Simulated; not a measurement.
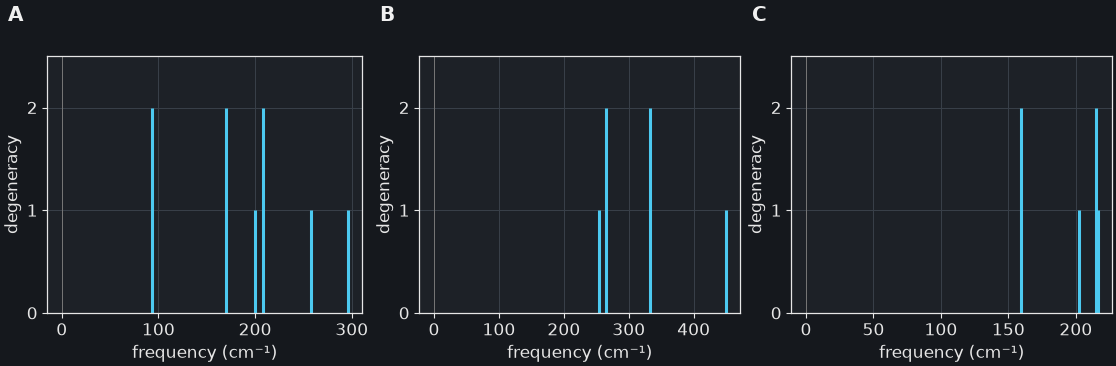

Each panel shows the zone-centre optical phonon frequencies (the three acoustic modes are left out) for one of these solids: Al₂Ru, I4/mmm (No. 139), 13.4 Å³/atom; Al₃Cu, P4/mmm (No. 123), 14.3 Å³/atom; PtSe₂, P-3m1 (No. 164), 19.6 Å³/atom.

Calculation: harmonic phonon frequencies at the zone centre with atoms at rest in the given cell, without the long-range term of polar modes, the three translations left out, imaginary frequencies are negative; plane waves with PAW datasets, Γ-centred k mesh. Level: LDA, no spin polarisation.

Match the panels to the solids.

A is Al₃Cu (modes from 93.6 to 296.1 cm⁻¹); B is Al₂Ru (modes from 254.2 to 449.4 cm⁻¹); C is PtSe₂ (modes from 159.7 to 216.2 cm⁻¹).

For Al₂Ru, limits of the calculation: metal sensitive to the k mesh.

For Al₃Cu, limits of the calculation: metal sensitive to the k mesh.

For PtSe₂, limits of the calculation: metal sensitive to the k mesh.

Time and hardware: 3 timed runs behind this (LDA phonon) took 87 s to 3.1 min of wall time each, on one thread of various AMD EPYC and Intel Xeon processors. The hosts were shared, and the program was a development build.
